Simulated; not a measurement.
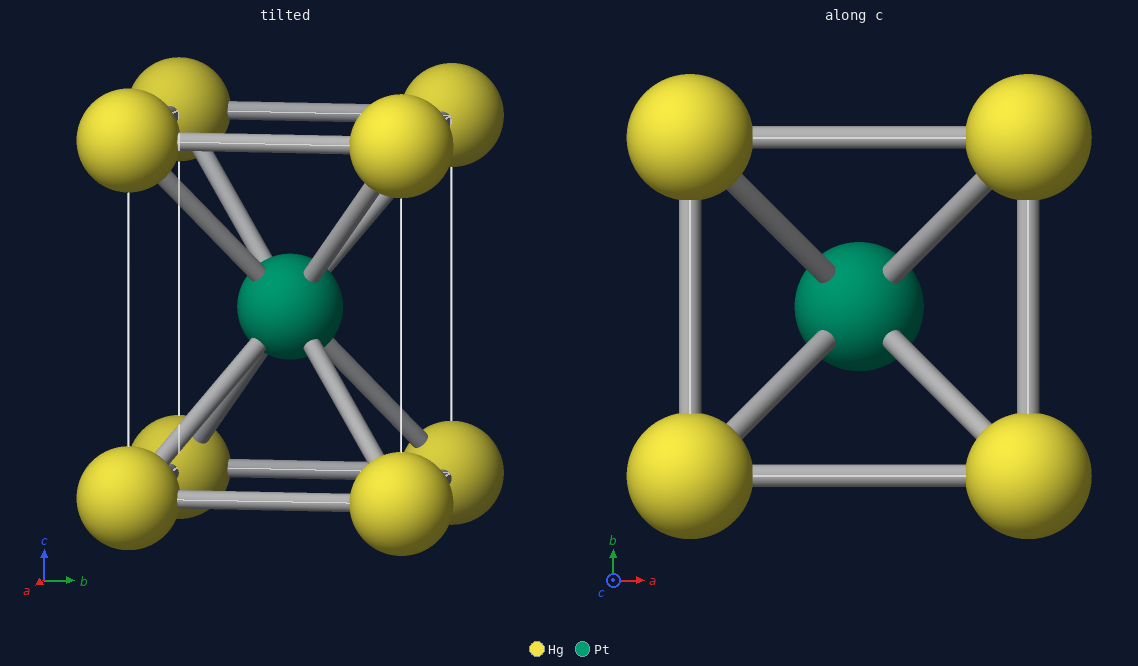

We look at a ball-and-stick model of the crystal slightly off an axis and along the c axis. Thin lines show the conventional unit cell, with boundary atoms drawn in all their periodic places. Cell: a = 3.00 Å, b = 3.00 Å, c = 3.90 Å, α = 90.00°, β = 90.00°, γ = 90.00°.

Its origin is a structure as deposited in the Crystallography Open Database. Earlier steps of the study may have refined or changed the cell and positions. It went into a calculation with the program.

Caption:

Answer. The solid is HgPt. It takes space group P4/mmm (No. 123) on a primitive tetragonal lattice. It belongs to the family called CuAu (L1₀) type. Atoms per cell: 2 (1 Hg, 1 Pt). The Hg atoms are each bonded to eight Pt and four Hg in a cuboctahedral arrangement (about 2.9 Å to Pt, 3.0 Å to Hg). Each Pt atom is coordinated by eight Hg and four Pt in a cuboctahedral arrangement (about 2.9 Å to Hg, 3.0 Å to Pt). The bonds build a three-dimensional framework.

Method used: DFT r2SCAN, scalar-relativistic, plane waves, PAW. It ran with 500 eV cutoff, the zone sampled with 14×14×12 points, Gaussian smearing of 0.1 eV, no spin polarisation.

Predict the gap.

Answer. No gap: in this calculation bands cross the Fermi level.

What charge does Bader's analysis assign to each element?

Answer. Hg +0.28 e; Pt -0.28 e.

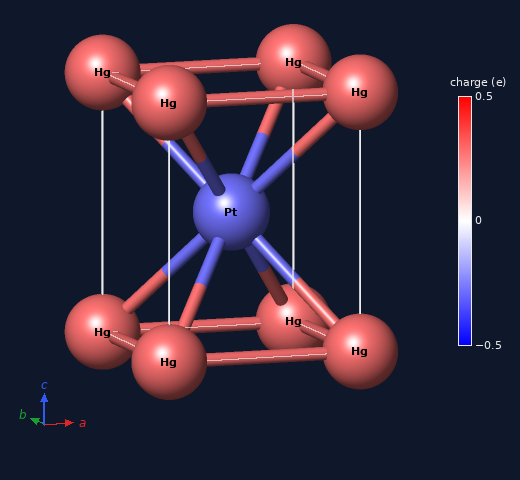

The atoms coloured by those charges. The run's cell of 2 atoms is drawn.

Does this geometry sit at a stationary point of the energy?

Answer. Yes. All forces vanish to within 0.01 eV/Å. The pressure is 0.0 GPa, close to zero.

Run time: a run of the r2SCAN single point behind this (2 atoms in its input) took 2.7 min on one thread of Intel Xeon at 2.5 GHz (Skylake/Cascade Lake), with a peak memory of 0.74 GiB. Command: `dft run input.yaml --threads 1 --pin off --max-ram 2560MiB --backend cpu --events-out ev --progress --plain --runs-dir out`. The host was shared with other jobs. The program was a development build.
